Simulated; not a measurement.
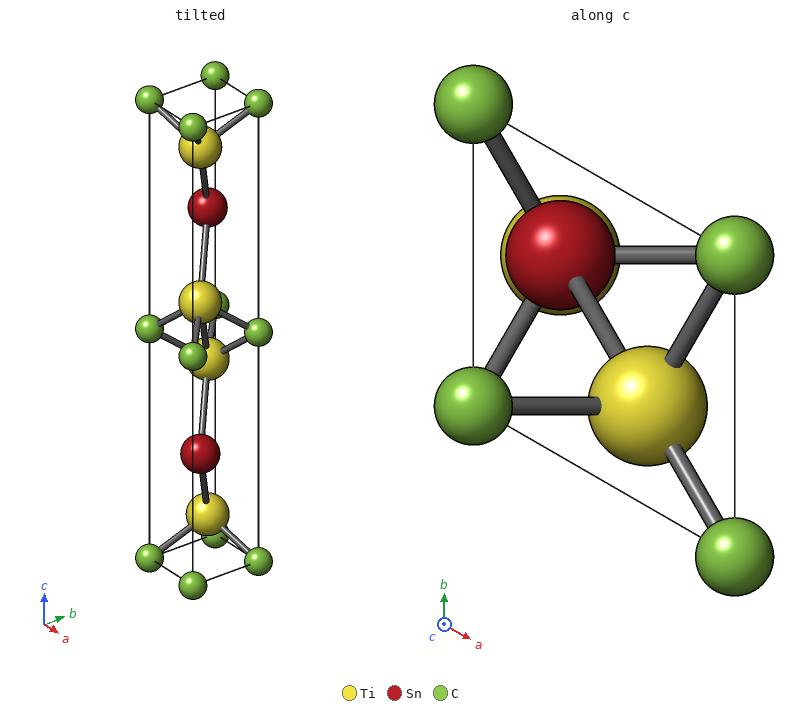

Shown here is a ball-and-stick view of the crystal, taken slightly off an axis and along the c axis. The conventional unit cell is drawn as a box. Cell: a = 3.18 Å, b = 3.18 Å, c = 13.79 Å, α = 90.00°, β = 90.00°, γ = 120.00°.

The model was built from a structure listed in the Materials Project. Earlier steps of the study may have refined or changed the cell and positions. It was run through an electronic-structure code as a DFT input.

Q: Summary of the structure:

A: The solid is Ti₂SnC. Its lattice is primitive hexagonal, its space group P6_3/mmc (No. 194). It has 8 atoms to the cell (4 Ti, 2 Sn, 2 C). About every Ti there are three Ti, three Sn and three C (about 2.9 Å to Ti, 3.0 Å to Sn, 2.1 Å to C). The coordination shell of Sn holds six Ti at about 3.0 Å. Around each C lie six Ti in a distorted octahedral arrangement at about 2.1 Å. Some metal-metal contacts may not be counted. The bonds build a three-dimensional framework.

Theory: DFT PBE, scalar-relativistic, plane waves, PAW. Numerical settings: 420 eV cutoff, 12×12×4 k-mesh, Gaussian smearing of 0.1 eV, no spin polarisation.

Q: Classify it as metallic or gapped, with the value.

A: No gap: in this calculation bands cross the Fermi level.

Q: What charge does Bader's analysis assign to each element?

A: Ti +1.39 e; Sn -0.79 e; C -2.00 e.

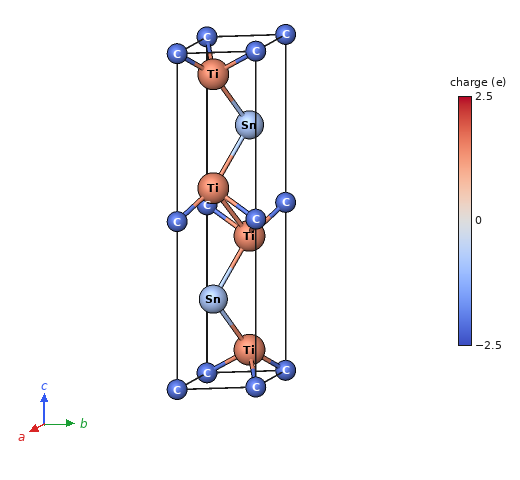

The atoms coloured by those charges. The run's cell of 8 atoms is drawn.

Q: Is this an equilibrium geometry for the method given?

A: Yes. All forces vanish to within 0.01 eV/Å. The pressure is 0.0 GPa, close to zero.

Time and hardware: the PBE single point behind this (8 atoms in its input) took 75 s (wall time) on 2 threads of Arm Neoverse V1, with a peak memory of 0.89 GiB. Launch command: `dft run input.yaml --threads 2 --pin off --max-ram 5120MiB --backend cpu --events-out ev --progress --plain --runs-dir out`. The host was shared, and the program was a development build.
